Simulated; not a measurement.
CoSn$_{15}$O$_{32}$ (cell with a defect)

Input

```
crystal:
  lattice:
    - [4.8265176449, -4.828367602, -6.4763333165]
    - [4.8265176449, 4.828367602, 6.4763333165]
    - [-4.8265176449, -4.828367602, 6.4763333165]
  atoms:
    - { symbol: Co, position: [0.5, 0.375, 0.375], spin: 3.0 }
    - { symbol: Sn, position: [0.5, 0.625, 0.625] }
    - { symbol: Sn, position: [0.0, 0.375, 0.875] }
    - { symbol: Sn, position: [0.0, 0.625, 0.125] }
    - { symbol: Sn, position: [0.0, 0.875, 0.375] }
    - { symbol: Sn, position: [0.0, 0.125, 0.625] }
    - { symbol: Sn, position: [0.5, 0.875, 0.875] }
    - { symbol: Sn, position: [0.5, 0.125, 0.125] }
    - { symbol: Sn, position: [0.5, 0.0, 0.5] }
    - { symbol: Sn, position: [0.5, 0.25, 0.75] }
    - { symbol: Sn, position: [1.0, 0.0, 1.0] }
    - { symbol: Sn, position: [1.0, 0.25, 0.25] }
    - { symbol: Sn, position: [1.0, 0.5, 0.5] }
    - { symbol: Sn, position: [1.0, 0.75, 0.75] }
    - { symbol: Sn, position: [0.5, 0.5, 1.0] }
    - { symbol: Sn, position: [0.5, 0.75, 0.25] }
    - { symbol: O, position: [0.4999173091, 0.1532481239, 0.3466691853] }
    - { symbol: O, position: [0.4999173091, 0.4032481239, 0.5966691853] }
    - { symbol: O, position: [0.9999173091, 0.1532481239, 0.8466691853] }
    - { symbol: O, position: [0.9999173091, 0.4032481239, 0.0966691853] }
    - { symbol: O, position: [0.9999173091, 0.6532481239, 0.3466691853] }
    - { symbol: O, position: [0.9999173091, 0.9032481239, 0.5966691853] }
    - { symbol: O, position: [0.4999173091, 0.6532481239, 0.8466691853] }
    - { symbol: O, position: [0.4999173091, 0.9032481239, 0.0966691853] }
    - { symbol: O, position: [0.8065789386, 0.5282481239, 0.5283308147] }
    - { symbol: O, position: [0.8065789386, 0.7782481239, 0.7783308147] }
    - { symbol: O, position: [0.3065789386, 0.5282481239, 0.0283308147] }
    - { symbol: O, position: [0.3065789386, 0.7782481239, 0.2783308147] }
    - { symbol: O, position: [0.3065789386, 0.0282481239, 0.5283308147] }
    - { symbol: O, position: [0.3065789386, 0.2782481239, 0.7783308147] }
    - { symbol: O, position: [0.8065789386, 0.0282481239, 0.0283308147] }
    - { symbol: O, position: [0.8065789386, 0.2782481239, 0.2783308147] }
    - { symbol: O, position: [0.1934210614, 0.2217518761, 0.2216691853] }
    - { symbol: O, position: [0.1934210614, 0.4717518761, 0.4716691853] }
    - { symbol: O, position: [0.6934210614, 0.2217518761, 0.7216691853] }
    - { symbol: O, position: [0.6934210614, 0.4717518761, 0.9716691853] }
    - { symbol: O, position: [0.6934210614, 0.7217518761, 0.2216691853] }
    - { symbol: O, position: [0.6934210614, 0.9717518761, 0.4716691853] }
    - { symbol: O, position: [0.1934210614, 0.7217518761, 0.7216691853] }
    - { symbol: O, position: [0.1934210614, 0.9717518761, 0.9716691853] }
    - { symbol: O, position: [0.5000826909, 0.3467518761, 0.1533308147] }
    - { symbol: O, position: [0.5000826909, 0.5967518761, 0.4033308147] }
    - { symbol: O, position: [8.26909e-05, 0.3467518761, 0.6533308147] }
    - { symbol: O, position: [8.26909e-05, 0.5967518761, 0.9033308147] }
    - { symbol: O, position: [8.26909e-05, 0.8467518761, 0.1533308147] }
    - { symbol: O, position: [8.26909e-05, 0.0967518761, 0.4033308147] }
    - { symbol: O, position: [0.5000826909, 0.8467518761, 0.6533308147] }
    - { symbol: O, position: [0.5000826909, 0.0967518761, 0.9033308147] }
  host:
    lattice:
      - [4.8265176449, 0.0, 0.0]
      - [0.0, 4.828367602, 0.0]
      - [0.0, 0.0, 3.2381666583]
    atoms:
      - { symbol: Sn, position: [0.5, 0.5, 0.5] }
      - { symbol: Sn, position: [0.0, 0.0, 0.0] }
      - { symbol: O, position: [0.3064962478, 0.3066616295, 0.0] }
      - { symbol: O, position: [0.8064962478, 0.1933383705, 0.5] }
      - { symbol: O, position: [0.1935037522, 0.8066616295, 0.5] }
      - { symbol: O, position: [0.6935037522, 0.6933383705, 0.0] }
basis:
  ecutwfc: 420
  xc_grid: 2
kpoints:
  mp_grid: { grid: [2, 2, 2], shift: [0.5, 0.5, 0.5] }
hamiltonian:
  xc: pbe
scf:
  occupations: { method: gaussian, width: 0.01 }
output:
  forces: true
  stress: false
  eigenvalues: true
  populations: true
  charged_corrections:
    defect_position: [0.5, 0.375, 0.375]
    epsilon: [[14.0283, 0.0, 0.0], [0.0, 14.0284, 0.0], [0.0, 0.0, 10.8953]]
  write_density: true
  write_potential: true
  elf: true
  volumetric_format: npy
magnetization:
  spin_polarized: true
relax:
  adjacent_minimum: "off"
  f_tol: 0.025
  max_steps: 45
```

Launched as:

```sh
dft run input.yaml --threads 4 --pin off --max-ram 6144MiB --backend cpu --events-out ev --progress --plain --runs-dir out
```

The fields are those of the relaxed geometry.

Spin-polarised.

Level of theory: DFT PBE, scalar-relativistic, plane waves, PAW.

In a PAW calculation such maps are meaningful between the atoms, not at the nuclei.

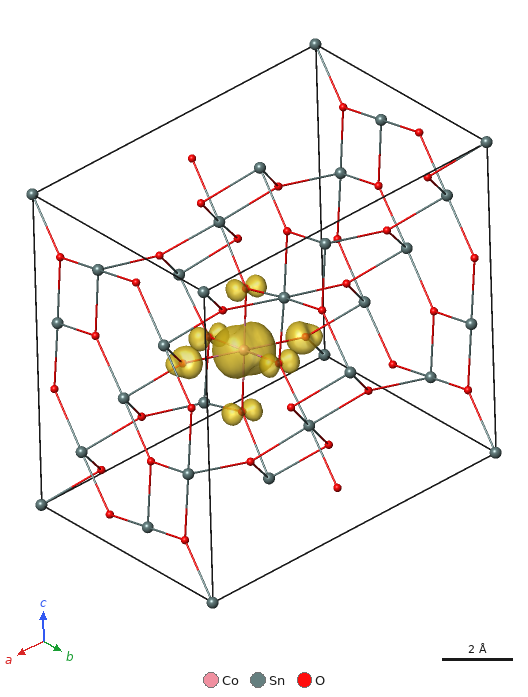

Figure 1. Isosurfaces of the spin density (up minus down) at +0.1 (yellow) and −0.1 e/Å³ (cyan), seen at an oblique angle. Sticks mark near contacts.

Question: Where is the spin, and how is it ordered?

Answer: The spin density sits on Co: +2.0 μB in one cell of 48 atoms, with smaller moments on O (up to +0.14 μB): a single local moment. The cell of the calculation (48 atoms) carries 3.0 μB of net spin moment. Only one sign reaches the isovalue.

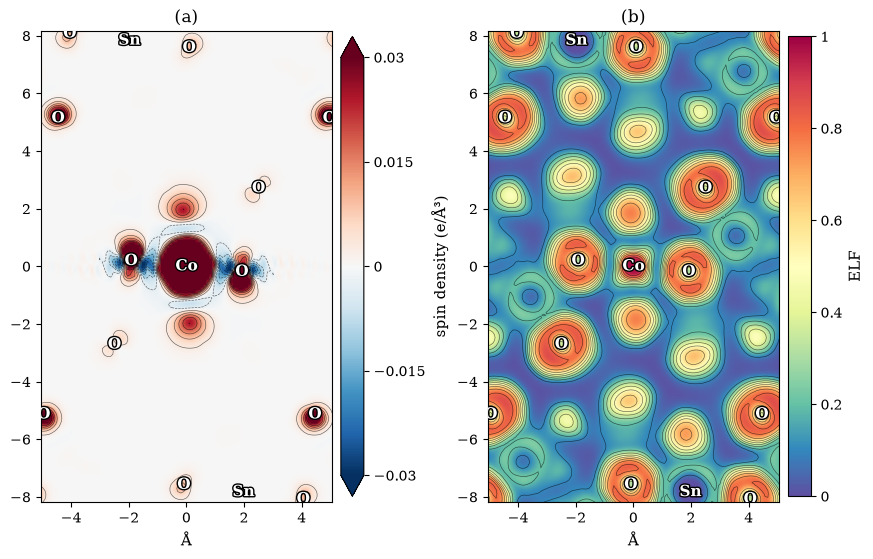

Figure 2. (a) spin density (up minus down); (b) ELF on the (110) plane of the calculation cell.

Question: What does the map show?

Answer:
- Atoms in the plane: Co, Sn and O.
- Atoms just off the plane (Sn, 0.5 Å away and O, 0.8 Å away) can leave unmarked features too.
- Co–O (1.93 Å): the ELF peaks at about 0.85 in the valence shell of O, 0.6 Å from its nucleus, and is about 0.25 at the midpoint: no localised pair shows between them.
- Sn–O (2.09 Å): the ELF peaks at about 0.80 in the valence shell of O, 0.6 Å from its nucleus, and is about 0.25 at the midpoint: no localised pair shows between them.
- The ELF also peaks beside O, away from the bonds: non-bonding electrons, paired or unpaired.
- The features right at Co lie inside the PAW spheres, where the map follows smoothed inner orbitals and isn't to be read closely.

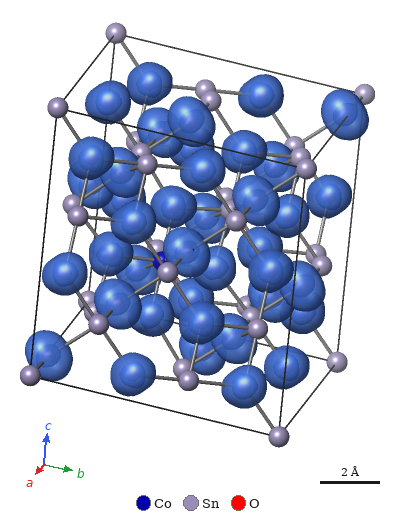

Figure 3. Isosurface of the electron localisation function at 0.75 (blue), seen slightly off an axis. Core shells and regions of very low density are left out. Sticks mark near contacts.

Question: Describe the localisation domains.

Answer: The ELF exceeds this value in 32 regions wrapped around O (the valence shell of each), counted in one cell of 48 atoms. Regions shared between cells count once. Along the contacts the grid gives the following. Sn–O (2.07 Å): the ELF peaks at about 0.80 in the valence shell of O, 0.6 Å from its nucleus, and is about 0.25 at the midpoint: no shared electron pair shows on this line.

Question: Does the calculation give a band gap?

Answer: It is gapped, with a Kohn–Sham gap of 0.26 eV on the k-point mesh (the band edges may lie off the mesh, which would make the gap smaller).

Time and hardware: a run of the PBE relaxation behind this (48 atoms in its input) took 7.4 min of wall time on 4 threads of Arm Neoverse V1, with a peak memory of 3.3 GiB. The machine was shared with other jobs. The program was a development build.
